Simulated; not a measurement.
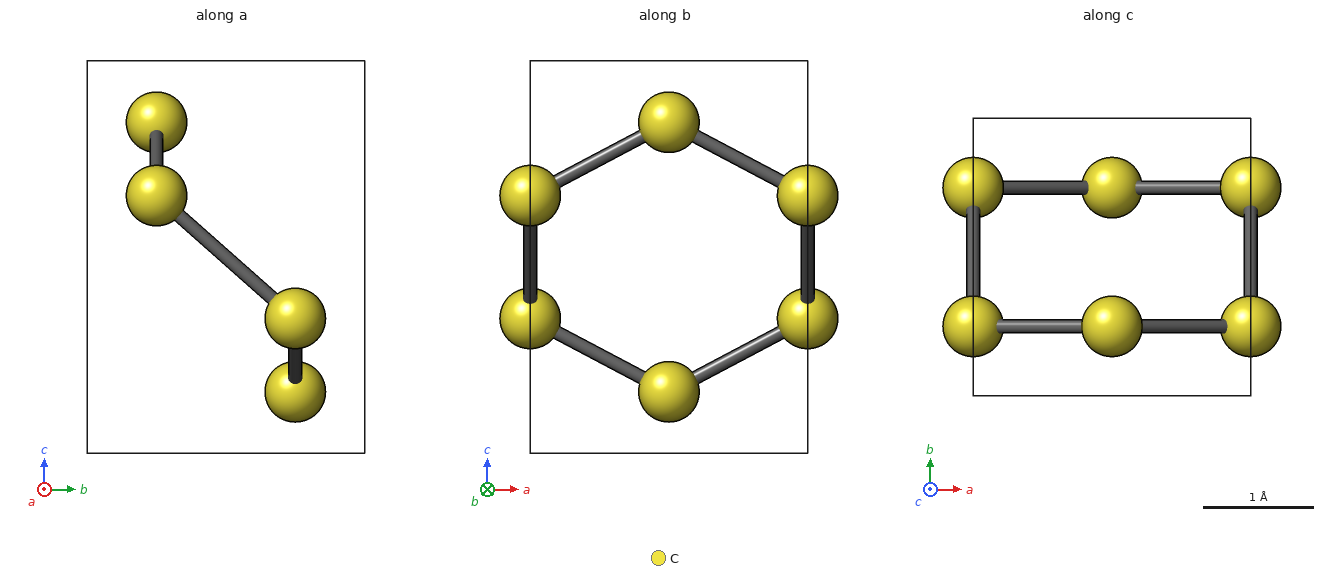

Ball-and-stick representation of a periodic structure, projected along the a axis, along the b axis and along the c axis. The parallelepiped is the conventional unit cell.

Count the atoms in the cell.

4 (carbon), counting shared atoms by their share.

Which of the Bravais lattices applies?

Body-centred orthorhombic.

Identify the space group.

Imma (No. 74), with C on 4e.

How far does the bonding extend?

The bonds build a three-dimensional framework.

Starting structure: a structure as deposited in the Crystallography Open Database. The cell was then strained or its atoms displaced on purpose. It went into a calculation with the program.

At this level of theory the run's own cell isn't at rest (compressed, at 19 GPa and force components up to 7.4 eV/Å), so its distances can differ from those at equilibrium, the more so the softer the solid.

The PBE single point behind this (2 atoms in its input) took 1.7 s of wall time on one thread of Intel Xeon Platinum 8488C (Sapphire Rapids), with a peak memory of 0.32 GiB. The host was shared, so the time is rough. The program was a development build.
